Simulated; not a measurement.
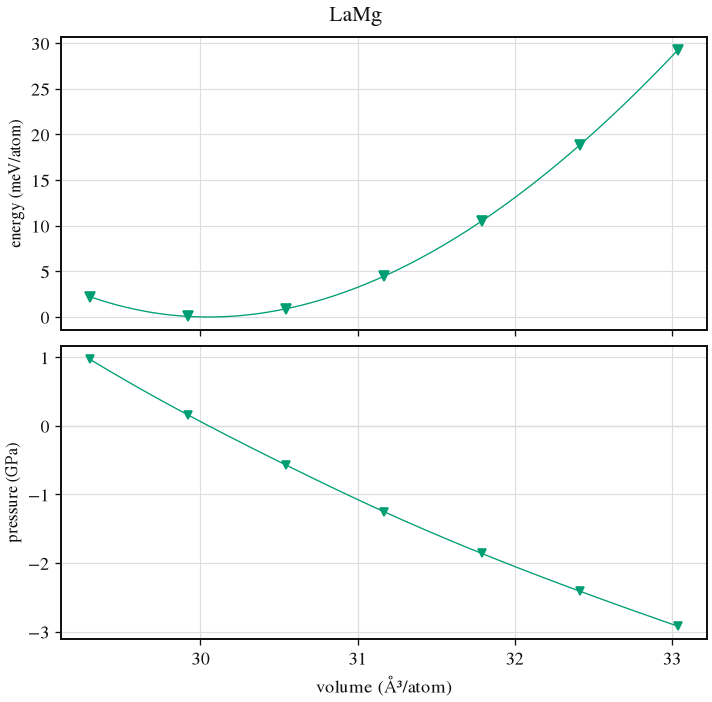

The plot gives the computed energy and pressure against volume for LaMg, space group Pm-3m (No. 221).

Cell as given: a = 3.965 Å, b = 3.965 Å, c = 3.965 Å, α = 90.00°, β = 90.00°, γ = 90.00°; 2 atoms.

Calculation: plane-wave DFT, no spin polarisation; energies at scaled volumes of the given cell, shape and fractions fixed, counted from the fit's minimum, third-order Birch-Murnaghan fit. Level: PBEsol.

k mesh 7×7×7; occupations Fermi–Dirac; smearing width 0.05 eV; potentials built-in PAW; wave cutoff 420 eV; density cutoff 1680 eV.

Tabulate the plotted points.

```tsv
volume (Å³/atom)	energy (meV/atom)	pressure (GPa)
29.30	2.23	0.97
29.92	0.07	0.16
30.54	0.90	-0.57
31.17	4.46	-1.25
31.79	10.51	-1.86
32.41	18.83	-2.41
33.04	29.22	-2.92
```

Run time: the PBEsol equation of state behind this (2 atoms in its input) took 9.9 s of wall time on 2 threads of Intel Xeon Platinum 8259CL (Skylake/Cascade Lake). The host was shared, and the program was a development build.
